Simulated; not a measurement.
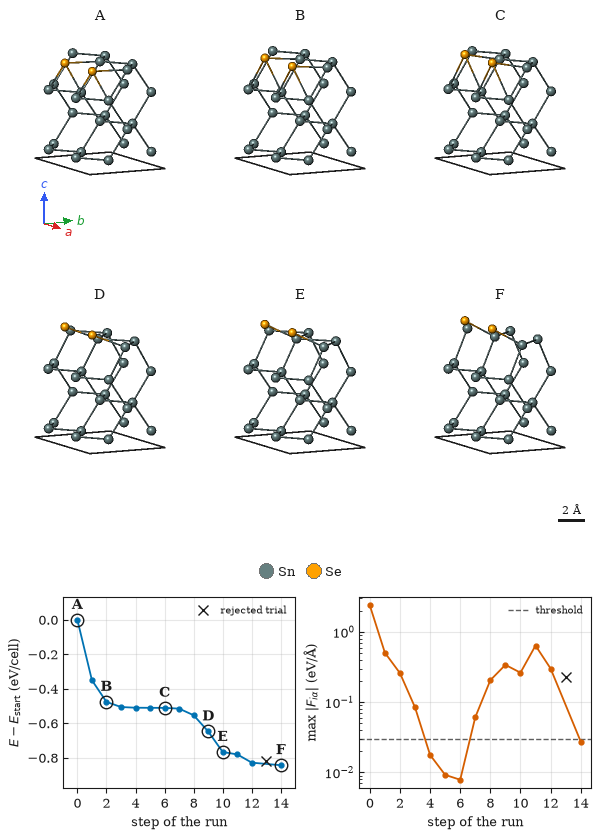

Frames of a constrained relaxation of a slab of composition Sn₈Se (cut from the Fd-3m phase), marked on the history of the run. A ball-and-stick model of the 2 × 1 repeat of the cell, outlined in the plane, without the vacuum, seen from a free direction.

Case: Se put at a bridge Sn-Sn site. The slab is the (1 1 0) face of Sn with Se on it. 4 atoms are held fixed.

Method: DFT PBEsol, scalar-relativistic, plane waves, PAW. (plane-wave cutoff 420 eV; k-point mesh 6 × 5 × 1; occupations gaussian; smearing width 0.1 eV; no spin polarisation; dipole correction; atoms relaxed in a fixed cell; force threshold 0.03 eV/Å; at most 70 steps)

Q: Describe the path.

A: Over 13 accepted moves (14 points after the start) the energy falls by 0.842 eV per cell of the calculation. The largest force component left free by the constraints goes from 2.4 to 0.028 eV/Å. The line search rejected the trial step at point 13 of the run, counted from 0. The forces were under the threshold at step 4 (counted from 0), but the run went on from there. The Se atom moves most: 1.67 Å along the normal (+c). By element the largest moves are Se 1.67 Å, Sn 0.50 Å. The cell stays as it was. Near-neighbour distances that change, for instance: Se–Sn 2.606 → 4.121 Å, Sn–Sn 2.828 → 3.545 Å, Sn–Sn 2.828 → 3.103 Å, Se–Sn 2.718 → 2.632 Å. Near contacts open: Se–Sn (2.61 → 4.12 Å). Bond angles that change, for instance: Sn–Se–Sn 174.9° → 122.7°, Sn–Sn–Se 56.0° → 96.5°, Sn–Sn–Se 99.9° → 111.2°. The run may lie on a higher electronic state than the lowest, so the end point isn't shown to be the ground-state structure. From step 0 to 2: the Se atom moves most (0.39 Å), energy −0.475 eV per cell of the calculation. From step 2 to 6: the Se atom moves most (0.28 Å), energy −34.6 meV per cell of the calculation. From step 6 to 9: the Se atom moves most (0.52 Å), energy −0.137 eV per cell of the calculation. From step 9 to 10: the Se atom moves most (0.20 Å), energy −0.119 eV per cell of the calculation. From step 10 to 14: the Se atom moves most (0.29 Å), energy −76.7 meV per cell of the calculation.

Limits of the set-up: the periodic images lie only 4.6 Å apart, so the values are limited by the cell's size.

The PBEsol relaxation behind this (9 atoms in its input) took 12 min of wall time on 2 threads of Arm Neoverse V2, with a peak memory of 1.4 GiB. Launch command: `dft run input.yaml --threads 2 --pin off --max-ram 5120MiB --backend cpu --events-out ev --progress --plain --runs-dir out`. The host was shared with other jobs. The program was a development build.
